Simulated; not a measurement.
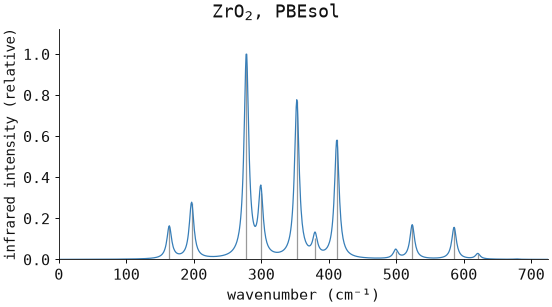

**Figure.** Infrared spectrum of the zone-centre phonons for ZrO₂, space group Pnma (No. 62). Lines are broadened by Lorentzians of 8.3 cm⁻¹ full width; the spectrum is scaled to its strongest line. These are zero-field (TO) frequencies; inactive modes don't show.

The strongest infrared line is at 277.9 cm⁻¹, followed by 352.7 (77 % of it), 411.9 (58 % of it) and 299.2 (32 % of it).

How it was computed, with an electronic-structure code: perturbation theory at the zone centre of a relaxed insulator, optical modes (intensities summed over a level), dielectric tensors and Born charges, a negative frequency is imaginary, spin-unpolarised plane waves. Level: PBEsol.

periodic directions 3; potentials PAW; wave cutoff 420 eV; k mesh 4×6×4.

Starting cell:
```yaml
crystal:
  lattice:
    - [5.55219, 0.00000, 0.00000]
    - [0.00000, 3.31943, 0.00000]
    - [0.00000, 0.00000, 6.47240]
  atoms:
    - { symbol: Zr, position: [0.75319, 0.25000, 0.11095] }
    - { symbol: Zr, position: [0.24681, 0.75000, 0.88905] }
    - { symbol: Zr, position: [0.25319, 0.25000, 0.38905] }
    - { symbol: Zr, position: [0.74681, 0.75000, 0.61095] }
    - { symbol: O, position: [0.97581, 0.75000, 0.33890] }
    - { symbol: O, position: [0.02419, 0.25000, 0.66110] }
    - { symbol: O, position: [0.47581, 0.75000, 0.16110] }
    - { symbol: O, position: [0.52419, 0.25000, 0.83890] }
    - { symbol: O, position: [0.85996, 0.75000, 0.92538] }
    - { symbol: O, position: [0.14004, 0.25000, 0.07462] }
    - { symbol: O, position: [0.35996, 0.75000, 0.57462] }
    - { symbol: O, position: [0.64004, 0.25000, 0.42538] }
```

Limits of the calculation: empty bands loosely converged; reference bands not vouched for.

Timing: the PBEsol phonon run behind this took 31 s on one NVIDIA H100 GPU, with 2 threads of AMD EPYC 7R13 (Zen 3). The host was shared, so the time is rough. The program was a development build.
